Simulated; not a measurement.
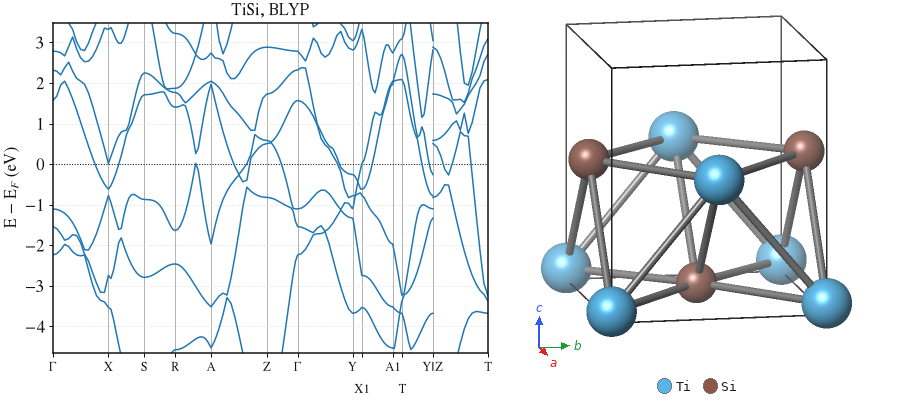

Band structure, beside the structure. Energies are counted from the Fermi level.

System: TiSi, space group Amm2, 2 atoms in the primitive cell.

```cif
data_structure
_symmetry_space_group_name_H-M 'P 1'
_symmetry_Int_Tables_number 1
_cell_length_a 3.7989
_cell_length_b 2.8003
_cell_length_c 2.8003
_cell_angle_alpha 80.359
_cell_angle_beta 90.000
_cell_angle_gamma 90.000
_cell_volume 29.37
loop_
_atom_site_label
_atom_site_type_symbol
_atom_site_fract_x
_atom_site_fract_y
_atom_site_fract_z
_atom_site_occupancy
Ti1 Ti 0.00000 0.04484 0.04484 1
Si1 Si 0.50000 0.55666 0.55666 1
```

Level of theory: BLYP, built-in PAW, no spin polarisation, no spin-orbit coupling, 7×10×10 k mesh, 420 eV cutoff, Fermi-Dirac smearing of 0.05 eV.

Does this material conduct, going by its bands?

Answer. A metal: bands cross the Fermi level along this path.

Which levels at Γ lie nearest to the Fermi level?

Answer. At Γ the nearest levels lie 1.10 eV below and 1.57 eV above the Fermi level.

The PAW data sets were made with another functional. The cell is at 6 GPa in this functional. The cell comes from a database of computed structures, and whether it is the stable form of this composition wasn't checked. Bands are joined in order of energy, so crossings between the computed points show as kinks or gaps. In reduced coordinates of the cell that was run, X is (0, 0.428, −0.428), S is (0, 0, −0.5), R is (−0.5, 0, −0.5), A is (−0.5, 0.428, −0.428), Z is (−0.5, 0, 0), Y is (0, −0.5, −0.5), X1 is (0, −0.428, −0.572), A1 is (−0.5, −0.428, −0.572) and T is (−0.5, −0.5, −0.5).

Cost: the BLYP band structure behind this (2 atoms in its input) needed 5.4 s on 2 threads of Arm Neoverse V1, with a peak memory of 0.35 GiB. The command was `dft run input.yaml --threads 2 --pin off --max-ram 5632MiB --backend cpu --events-out ev --progress --plain --runs-dir out`. The host was shared with other jobs. The program was a development build.
